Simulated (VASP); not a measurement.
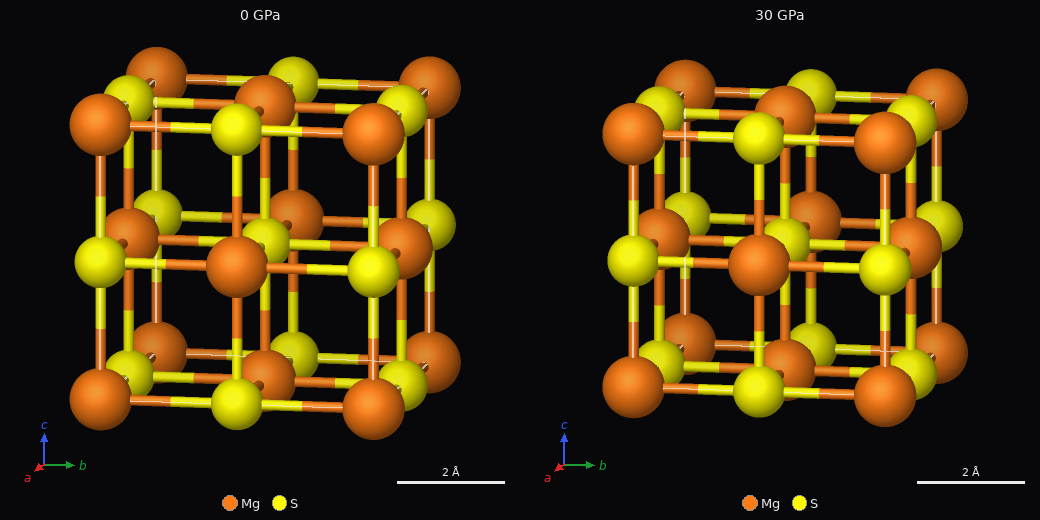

MgS, rock salt (NaCl type), space group Fm-3m (No. 225), relaxed (cell and atoms) under a series of hydrostatic pressures; the conventional cell is drawn at the lowest and the highest, to one scale (sticks follow a distance rule). The start was a structure as deposited in the Crystallography Open Database.

Alike in all runs: VASP 6.6.1; functional PBE; VASP's PAW PBE potentials, release 64 (S, Mg); cutoff 600 eV; k mesh 9 × 9 × 9 on the run's cell of 2 atoms; occupations fermi-dirac, width 0.05 eV; no spin polarisation; no spin-orbit coupling.

```tsv
pressure (GPa)	volume (Å³/atom)	a (Å)
0.0	17.812	5.223
2.0	17.366	5.179
5.0	?	?
10.0	16.004	5.040
20.0	14.831	4.914
30.0	13.960	4.816
```

Question: What equation of state do the given rows imply, and what volume does it predict for the missing row?

Answer: The fit gives V0 = 17.81 Å³/atom, B0 = 75 GPa and B0′ = 4.0, which puts the volume at 5.0 GPa at 16.79 Å³/atom. The run gave volume 16.788 Å³/atom; a 5.121 Å.

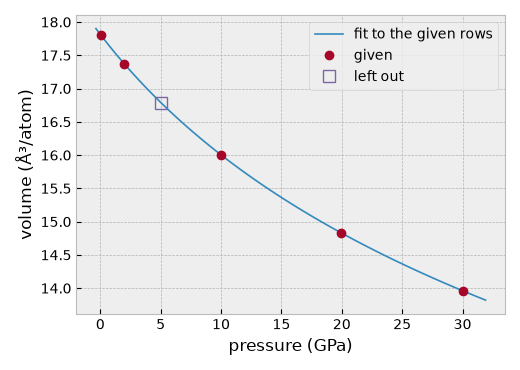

Volume against pressure, with the fit. The structure was kept in its own symmetry, so a change to another phase within this range wouldn't be seen. The gaps aren't listed, since this mesh can miss the band edges.

Time and hardware: 6 timed runs behind this (PBE cell relaxation; inputs of 2 atoms) took 19 to 45 s of wall time each (median 28 s), on one MPI rank of Intel Xeon 6975P-C (Granite Rapids). Launch command: `mpirun -np 1 vasp_std > vasp.out`. The hosts were shared with other jobs, which can slow a run.
